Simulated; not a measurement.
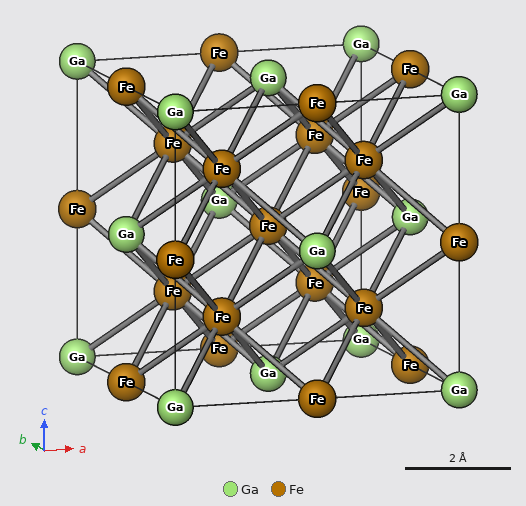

Figure: ball-and-stick view slightly off an axis. The frame is the conventional unit cell; atoms at its boundary are shown with their periodic copies. Cell: a = 5.76 Å, b = 5.76 Å, c = 5.76 Å, α = 90.00°, β = 90.00°, γ = 90.00°.

The structure was taken from a structure listed in the Materials Project. Earlier steps of the study may have refined or changed the cell and positions. It was run through an electronic-structure code as a DFT input.

> What structure is drawn here?

The compound is GaFe3. The symmetry is that of Fm-3m (No. 225), on a face-centred cubic lattice. Among the common structure types it is D0₃ (BiF₃ or Fe₃Al type). It has 16 atoms to the cell (4 Ga, 12 Fe). Ga is linked to eight Fe in a cubic arrangement at about 2.5 Å. Fe takes two kinds of site: 4b with eight Fe in a cubic arrangement at about 2.5 Å; 8c with four Ga and four Fe in a cubic arrangement (about 2.5 Å to Ga, 2.5 Å to Fe). Some metal-metal contacts may not be counted. The bonds build a three-dimensional framework.

Electronic-structure method: unnamed code, DFT PBE, scalar-relativistic, plane waves, PAW. Parameters: a 420 eV plane-wave basis, k-points about 0.13 Å⁻¹ apart, Gaussian smearing of 0.1 eV, collinear spins.

> Which atoms carry magnetic moments in this run, and how do they order?

The state reached is ferromagnetic. Sizes: Fe 2.0 to 2.4 μB; net moment 6.2 μB in the run's cell of 4 atoms.

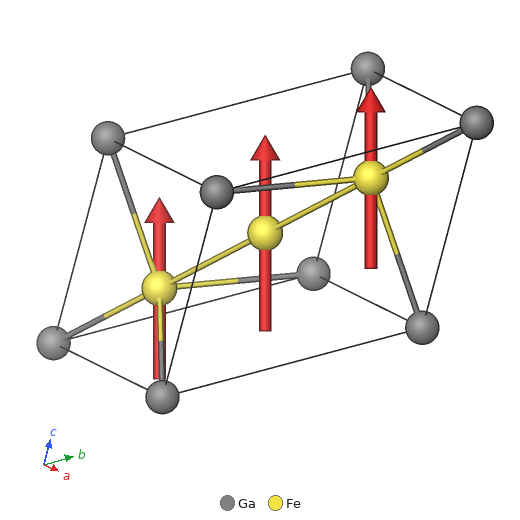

Site moments above 0.25 μB as arrows, small induced ones on non-metal atoms left out (red along the largest or up, blue against, purple across). The run's cell of 4 atoms is drawn, so axes and origin can differ from the first picture.

> Is the electronic structure metallic or gapped?

No gap: in this calculation bands cross the Fermi level.

> What Bader charges do the atoms carry?

Ga +0.05 e; Fe -0.05 to +0.05 e.

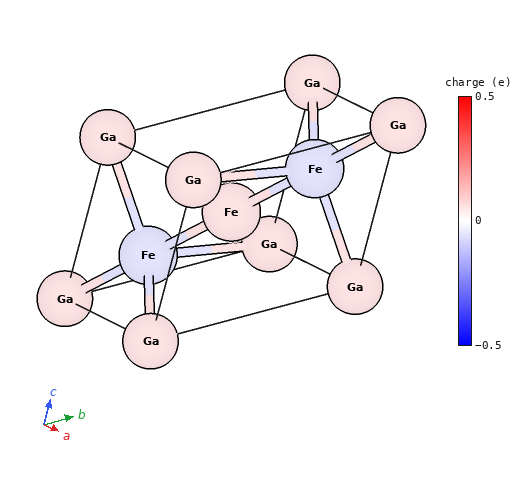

The atoms coloured by those charges. The run's cell of 4 atoms is drawn, so axes and origin can differ from the first picture.

> Has the structure come to rest?

Yes. All forces vanish to within 0.01 eV/Å. The pressure is 0.0 GPa, close to zero.

Run time: the run behind this (4 atoms in its input, 2 SCF iterations) took 75 s (wall time) on one thread of Arm Neoverse V2, with a peak memory of 0.58 GiB. The command was `dft run input.yaml --threads 1 --pin off --max-ram 2560MiB --backend cpu --events-out ev --progress --plain --runs-dir out`. The host was shared with other jobs. The program was a development build.
